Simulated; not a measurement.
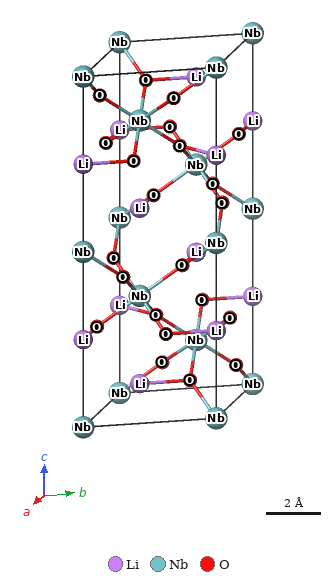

Normal modes of crystalline LiNbO3, space group R-3c (No. 167), at the zone centre. A ball-and-stick model of the conventional cell (3 times the calculation's cell), seen slightly off an axis. Lengths and directions refer to the drawn axes.

All numbers below come from an electronic-structure code, DFT r2SCAN, scalar-relativistic, plane waves, PAW. Settings: plane-wave cutoff 500 eV; k-point mesh 6 × 6 × 6; occupations gaussian; smearing width 0.05 eV; no spin polarisation.

Frequencies are those without the non-analytic (LO–TO) term.

List the optical modes.

Answer. The calculation's cell holds 10 atoms, so there are 27 optical modes, in 17 levels. Three levels are unstable (imaginary frequency).

| level | symmetry | frequency (cm⁻¹) | activity |
| --- | --- | --- | --- |
| 1 | A₂u | 215i | infrared-active |
| 2 | E_u | 117i | infrared-active |
| 3 | A₂g | 100i | silent |
| 4 | A₂u | 51 | infrared-active |
| 5 | E_g | 184 | Raman-active |
| 6 | E_u | 195 | infrared-active |
| 7 | A₁u | 288 | silent |
| 8 | E_u | 384 | infrared-active |
| 9 | A₁g | 389 | Raman-active |
| 10 | two close modes | 425 | not assigned |
| 11 | E_g | 426 | Raman-active |
| 12 | E_u | 439 | infrared-active |
| 13 | A₂u | 470 | infrared-active |
| 14 | E_g | 487 | Raman-active |
| 15 | E_u | 518 | infrared-active |
| 16 | E_g | 560 | Raman-active |
| 17 | A₂g | 883 | silent |

The displacement patterns (one member of each degenerate set), 6 of the levels:

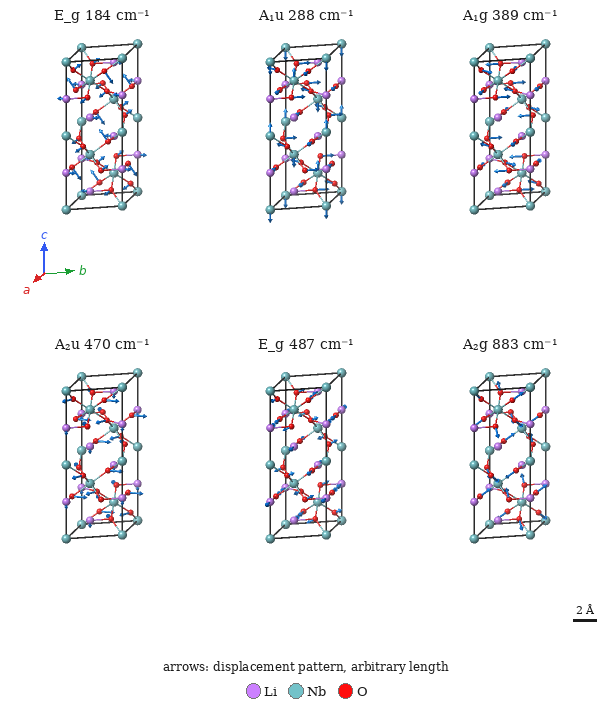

Run time: a run of the r2SCAN phonon calculation behind this took 3.5 min of wall time on 2 threads of AMD EPYC 9R45 (Zen 5), with a peak memory of 4.4 GiB. The command was `dft run input.yaml --threads 2 --pin off --max-ram 5120MiB --backend cpu --events-out ev --progress --plain --runs-dir out`. The host was shared, so the time is rough. The program was a development build.
